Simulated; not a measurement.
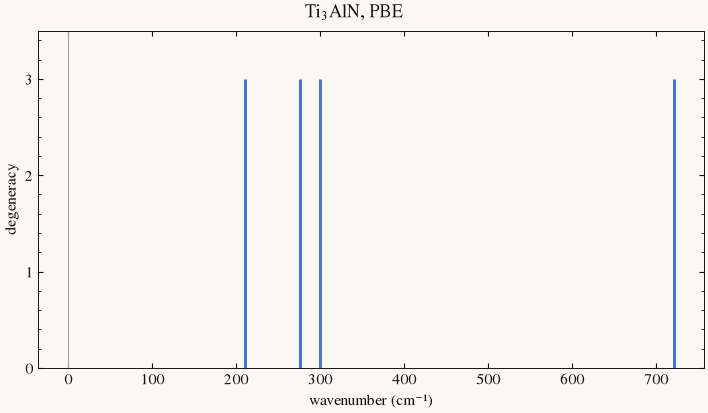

Caption: Zone-centre optical phonon frequencies (the three acoustic modes are left out) for Ti₃AlN, space group Pm-3m (No. 221).

No frequency is imaginary, so the structure is stable to these displacements (zone-boundary modes weren't tested here). The highest mode lies at 721.4 cm⁻¹. The optical modes lie at 211.0 (×3), 276.2 (×3), 299.6 (×3), 721.4 (×3) cm⁻¹.

Method: harmonic phonon frequencies at the zone centre with atoms at rest in the given cell, without the long-range term of polar modes, the three translations left out, imaginary frequencies are negative; plane waves with PAW datasets, Γ-centred k mesh. Level: PBE, no spin polarisation.

- wave cutoff: 420 eV
- k mesh: 10×10×10
- occupations: Fermi–Dirac
- smearing width: 0.15 eV
- pressure: 15 GPa
- phonon method: linear response

Starting cell:
```yaml
crystal:
  lattice:
    - [4.02252, 0.00000, 0.00000]
    - [0.00000, 4.02252, 0.00000]
    - [0.00000, 0.00000, 4.02252]
  atoms:
    - { symbol: Ti, position: [0.50000, 0.00000, 0.50000] }
    - { symbol: Ti, position: [0.50000, 0.50000, 0.00000] }
    - { symbol: Ti, position: [0.00000, 0.50000, 0.50000] }
    - { symbol: Al, position: [0.00000, 0.00000, 0.00000] }
    - { symbol: N, position: [0.50000, 0.50000, 0.50000] }
```

Note: metal sensitive to the k mesh.

The PBE phonon run behind this needed 54 s (wall time) on 2 threads of Intel Xeon 6975P-C (Granite Rapids), with a peak memory of 1.7 GiB. The command was `dft run input.yaml --threads 2 --pin off --max-ram 7168MiB --backend cpu --events-out ev --progress --plain --runs-dir out`. The host was shared with other jobs. The program was a development build.
